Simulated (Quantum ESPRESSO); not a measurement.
## GaAs: 7 runs along one coordinate

System: GaAs (2 atoms in the cell).
Method: Kohn-Sham DFT of a periodic cell, PBEsol, GBRV 1.5 PBEsol, no spin polarisation (Quantum ESPRESSO 7.5).

The 7 runs differ only in the geometry, by an even scaling of the cell at fixed fractional positions. The structure derives from a Materials Project entry.

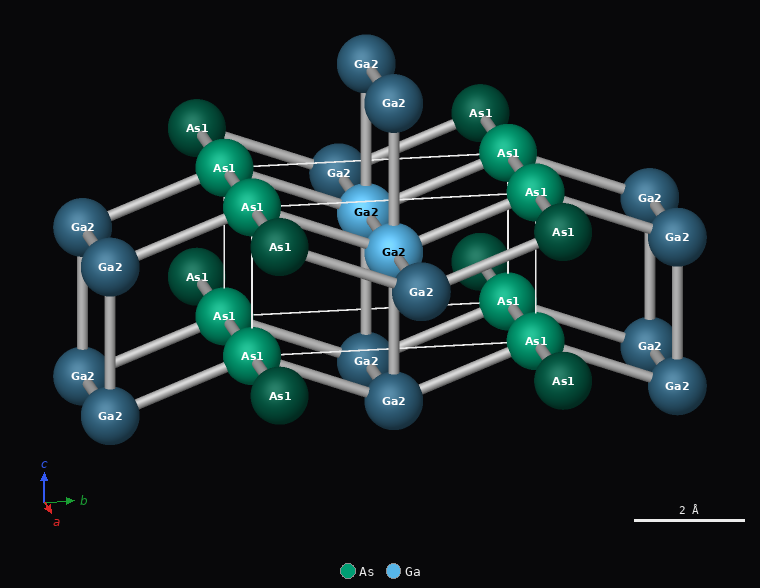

Figure 1. The structure of run 4 (ball-and-stick view of the cell of the calculation, seen slightly off an axis; neighbours outside the cell are drawn fainter; atoms are numbered from 1 in the order of the input). An atom can appear more than once, as a periodic image.

### Input of run 4
```
&CONTROL
  calculation = 'scf'
  prefix = 'pwscf'
  outdir = './tmp'
  pseudo_dir = './pseudo'
  tstress = .true.
  disk_io = 'nowf'
/
&SYSTEM
  ibrav = 0
  nat = 2
  ntyp = 2
  ecutwfc = 56
  ecutrho = 448
  nbnd = 19
  occupations = 'smearing'
  smearing = 'fd'
  degauss = 0.00367493
/
&ELECTRONS
  conv_thr = 4d-10
  electron_maxstep = 120
  mixing_beta = 0.5
/
ATOMIC_SPECIES
As    74.9216 as_pbesol_v1.uspp.F.UPF
Ga    69.7230 ga_pbesol_v1.4.uspp.F.UPF
CELL_PARAMETERS angstrom
   2.6750630000    0.0000000000    0.0000000000
   0.0000000000    5.2694780000    0.0000000000
   0.0000000000    0.0000000000    2.8221000000
ATOMIC_POSITIONS crystal
As     0.0000000000    0.0000000000    0.0006130000
Ga     0.0000000000    0.5000000000    0.6493870000
K_POINTS automatic
10 5 9 0 0 0
```

Command:
```bash
OMP_NUM_THREADS=1 mpirun -n 2 pw.x -nk 2 -in pw.in > pw.out
```

Run 3 differs from it as follows:
```diff
-   2.6750630000    0.0000000000    0.0000000000
-   0.0000000000    5.2694780000    0.0000000000
-   0.0000000000    0.0000000000    2.8221000000
+   2.6571090161    0.0000000000    0.0000000000
+   0.0000000000    5.2341113102    0.0000000000
+   0.0000000000    0.0000000000    2.8031591608
```

### Results, with one run withheld

```tsv
run	volume per atom (Å³)	free energy per atom, from the lowest run given (meV)	pressure (GPa)
1	18.697	0.00	0.68
2	19.095	0.06	−0.82
3	19.493	?	?
4	19.890	10.48	−3.38
5	20.288	20.12	−4.45
6	20.686	32.29	−5.42
7	21.084	46.71	−6.26
```

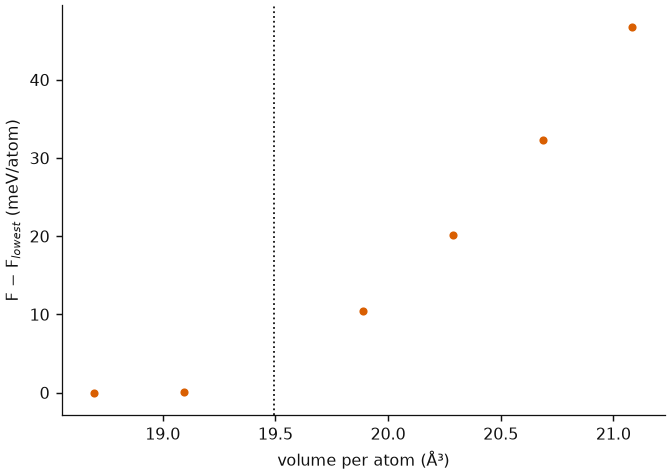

Figure 2. Free energy per atom of the runs given; the dotted line marks run 3.

Fit the runs given and predict run 3.

A cubic polynomial in V^(−2/3) (the Birch–Murnaghan form), fitted to the 6 runs given, misses them by under 0.01 meV per atom. With x = V^(−2/3) − 0.13605 Å⁻², it reads F = 11.272 − 4715.4 x + 4.704e+05 x² + 8.2389e+05 x³ (meV per atom). At run 3 it gives 3.69 meV per atom, and the run itself gives 3.68. The slope of the fit gives a pressure −dF/dV of −2.13 GPa there, and the run prints −2.17 GPa. The fit has its minimum at 18.888 Å³ per atom, where V d²F/dV² gives 72.3 GPa. Cell shape and fractional positions are held, so this is the stiffness under even scaling; the relaxed bulk modulus wasn't computed.

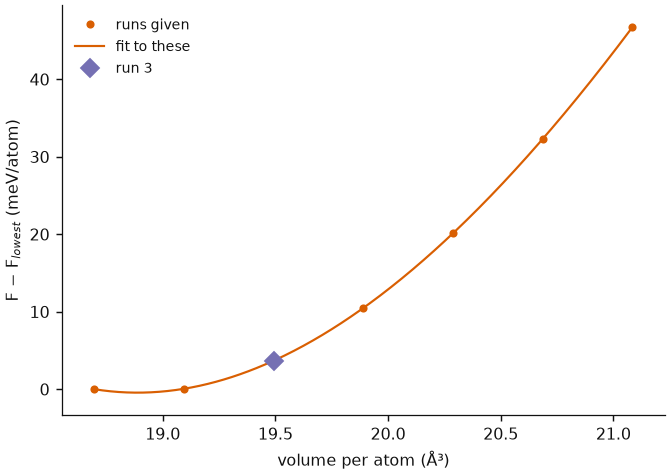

Figure 3. The fit and the withheld run.

### Some lines of the output (run 3)
```
[...]
     total energy              =    -454.26073114 Ry
     total energy              =    -454.93890481 Ry
     total energy              =    -454.95194806 Ry
     total energy              =    -454.96562610 Ry
     total energy              =    -454.96571847 Ry
     total energy              =    -454.96576521 Ry
     total energy              =    -454.96577018 Ry
     total energy              =    -454.96577103 Ry
     total energy              =    -454.96577110 Ry
     the Fermi energy is     9.3058 ev
!    total energy              =    -454.96577110 Ry
     The total energy is F=E-TS. E is the sum of the following terms:
     Computing stress (Cartesian axis) and pressure
          total   stress  (Ry/bohr**3)                   (kbar)     P=      -21.69
```

Timing: 7 timed runs behind this (PBEsol single point; inputs of 2 atoms) took 23 to 29 s of wall time each (median 26 s), on 2 MPI ranks of Intel Xeon Platinum 8488C (Sapphire Rapids). The hosts were shared with other jobs.
